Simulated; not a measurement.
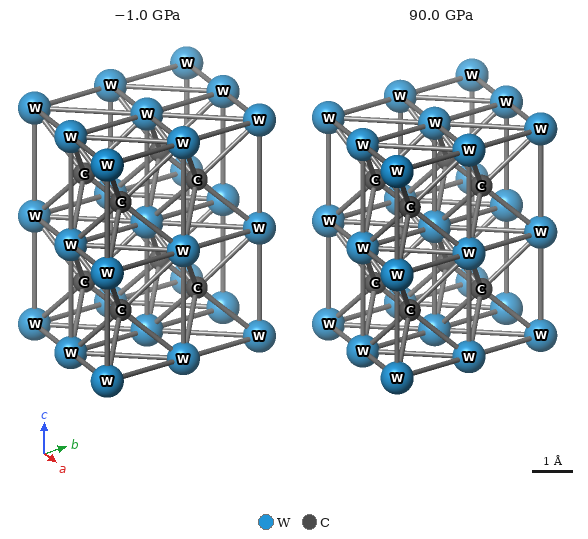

A crystal of WC (set up in P-6m2), relaxed (cell and atoms) at several target pressures. The picture shows the first and the last member. The picture is a ball-and-stick view of the cell of the calculation, repeated 2 × 2 × 2 with one cell outlined, seen slightly off an axis.

Computed with an electronic-structure code: DFT PBEsol, scalar-relativistic, plane waves, PAW. (plane-wave cutoff 420 eV; k-point mesh 18 × 18 × 14 at −1.0 to 50.0, 18 × 18 × 16 at 90.0 GPa; occupations gaussian; smearing width 0.1 eV; no spin polarisation; cell and atoms relaxed; force threshold 0.008 eV/Å)

```
pressure (GPa)  volume (Å³/atom)  a (Å)  c (Å)
          −1.0            10.312  2.901  2.830
           0.0            10.287  2.898  2.828
           1.0            10.261  2.896  2.826
           4.0            10.187  2.888  2.820
          12.0            10.004  2.869  2.806
          25.0                 ?      ?      ?
          50.0             9.309  2.796  2.750
          90.0             8.774  2.737  2.704
```

Q: Estimate the missing row from the others, and compare with the calculation.

A: Murnaghan's form V = V₀(1 + B′P/B₀)^(−1/B′), with V₀ = 10.287 Å³ from the row at zero pressure, fits the other rows with B₀ = 409 GPa and B′ = 3.89 (largest miss 0.002 Å³). At 25.0 GPa it gives 10.287 × (1 + 3.89 × 25.0/409)^(−1/3.89) = 9.738 Å³ per atom. The calculation gives 9.738 Å³/atom (a = 2.842 Å, c = 2.785 Å). The estimate is right to the digits shown. From the first member to the last: W–W 2.901 → 2.737 Å, W–W 2.830 → 2.704 Å, C–W 2.192 → 2.080 Å.

The whole series:

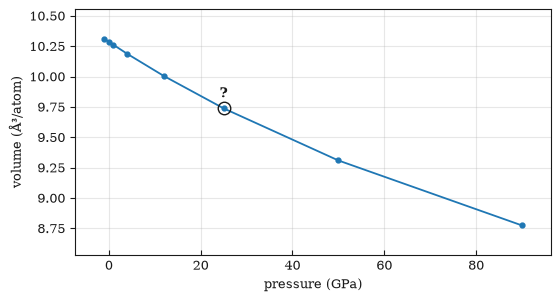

Timing: 8 of the runs behind this (inputs of 2 atoms) took 5.8 to 53 s of wall time each (median 39 s), on 1 to 4 threads of Arm Neoverse V1 or Intel Xeon 6975P-C (Granite Rapids). For example: PBEsol cell relaxation, 5.8 s on 4 threads. Launch command of the longest: `dft run input.yaml --threads 1 --pin off --max-ram 2560MiB --backend cpu --events-out ev --progress --plain --runs-dir out`. The hosts were shared with other jobs. The program was a development build.
